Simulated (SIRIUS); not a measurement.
System: ZrNBr, space group Pmmn, 6 atoms in the cell.

```xyz
6
Lattice="3.6197 0.0000 0.0000 0.0000 4.1193 0.0000 0.0000 0.0000 9.0224" Properties=species:S:1:pos:R:3 pbc="T T T"
Zr    1.8099    0.0000    8.1381
Zr    0.0000    2.0596    0.8842
Br    1.8099    2.0596    2.9761
Br    0.0000    0.0000    6.0463
N     1.8099    2.0596    8.7471
N     0.0000    0.0000    0.2753
```

Level of theory: PBEsol, all-electron FP-LAPW, no spin polarisation, no spin-orbit coupling, 5×5×2 k mesh, Fermi-Dirac smearing of 0.05 eV; code SIRIUS 7.12.0.

What will the band structure look like? The path is Γ–X–S–Y–Γ–Z–U–R–T–Z.

The material is gapped. The gap along this path is 1.75 eV and direct: both edges lie at Γ. At Z the top valence band lies only 0.03 eV lower. The top valence level at Γ is a single band, not degenerate (spin aside). The top valence band spans 1.5 eV and the lowest conduction band 1.7 eV. The direct gaps are 3.82 eV at Y, 3.84 eV at T and 4.56 eV at R.

Spin-orbit coupling is left out, which matters for Br. LDA, GGA and most meta-GGA functionals understate gaps. The cell is a database's computed one. In reduced coordinates of the cell that was run, X is (0.5, 0, 0), S is (0.5, 0.5, 0), Y is (0, 0.5, 0), Z is (0, 0, 0.5), U is (0.5, 0, 0.5), R is (0.5, 0.5, 0.5) and T is (0, 0.5, 0.5).

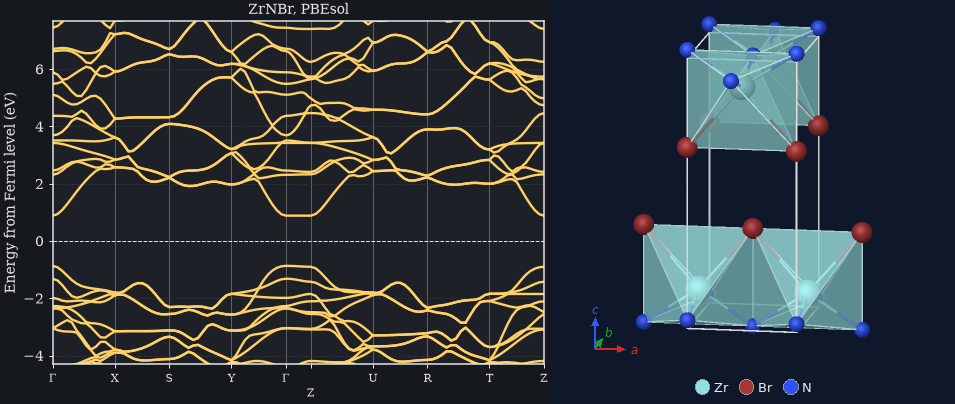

Band structure, beside the structure. Energies are counted from the Fermi level. The path runs straight from each named point to the next.

The PBEsol band structure behind this (6 atoms in its input) took 48 min of wall time on one thread of Arm Neoverse V2. The host was shared with other jobs.
